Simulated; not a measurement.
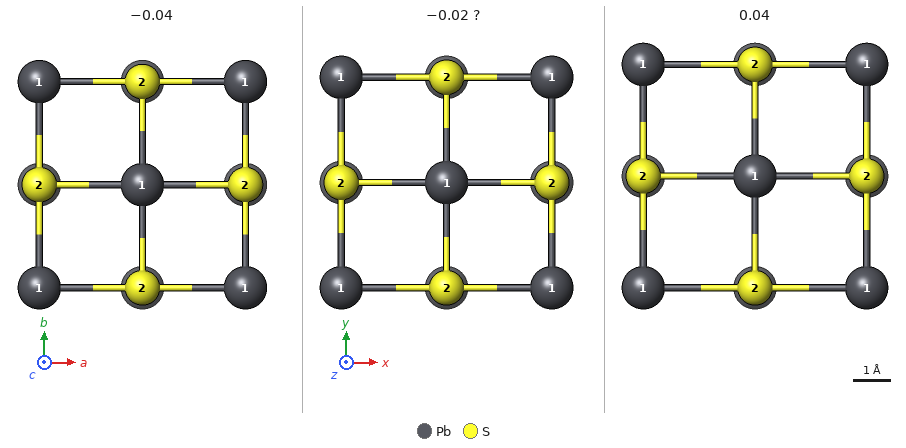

A scan of a crystal of PbS (Fm-3m): the cell is strained equally along x and y, with the atoms kept at their fractional coordinates. x, y and z are the Cartesian axes of the input. Style: ball-and-stick. Shown: the conventional cell (4 times the calculation's cell), along the c axis. Lengths and directions refer to the drawn axes.

Theory: DFT r2SCAN, scalar-relativistic, plane waves, PAW. Settings: plane-wave cutoff 500 eV; k-point mesh 8 × 8 × 8; occupations gaussian; smearing width 0.05 eV; no spin polarisation. Energies (free energies at the smearing named) are counted from the cell as listed in its source, which wasn't relaxed.

```json
{"strain": "−0.040", "E − E(ref) (meV/atom)": "69.3"}
{"strain": "−0.030", "E − E(ref) (meV/atom)": "41.2"}
{"strain": "−0.020", "E − E(ref) (meV/atom)": "?"}
{"strain": "−0.010", "E − E(ref) (meV/atom)": "7.3"}
{"strain": "0.000", "E − E(ref) (meV/atom)": "0.0"}
{"strain": "0.010", "E − E(ref) (meV/atom)": "−1.7"}
{"strain": "0.020", "E − E(ref) (meV/atom)": "1.5"}
{"strain": "0.030", "E − E(ref) (meV/atom)": "9.1"}
{"strain": "0.035", "E − E(ref) (meV/atom)": "14.5"}
{"strain": "0.040", "E − E(ref) (meV/atom)": "20.7"}
```

Estimate the missing energy from the other rows, and compare with the calculation.

Answer. A straight line between the two neighbours gives 24.2 meV/atom. A cubic through the four nearest rows (−0.040, −0.030, −0.010, 0.000) gives, with Lagrange weights, (−0.1667)(69.3) + (0.6667)(41.2) + (0.6667)(7.3) + (−0.1667)(0.0) = 20.8 meV/atom. The calculation gives 20.8 meV/atom, so the cubic is right to the digits shown and the straight line 3.4 meV/atom too high, as the curve bends upwards here.

The whole profile:

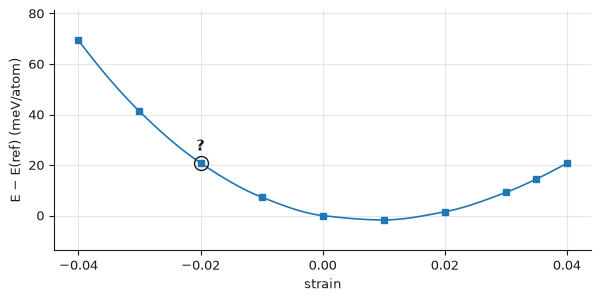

Timing: 10 of the runs behind this (r2SCAN single point; inputs of 2 atoms) needed 5.2 to 13 s of wall time each (median 12 s), on one thread of Arm Neoverse V1 (where recorded). Some hosts were shared, so the times are rough. The program was a development build.
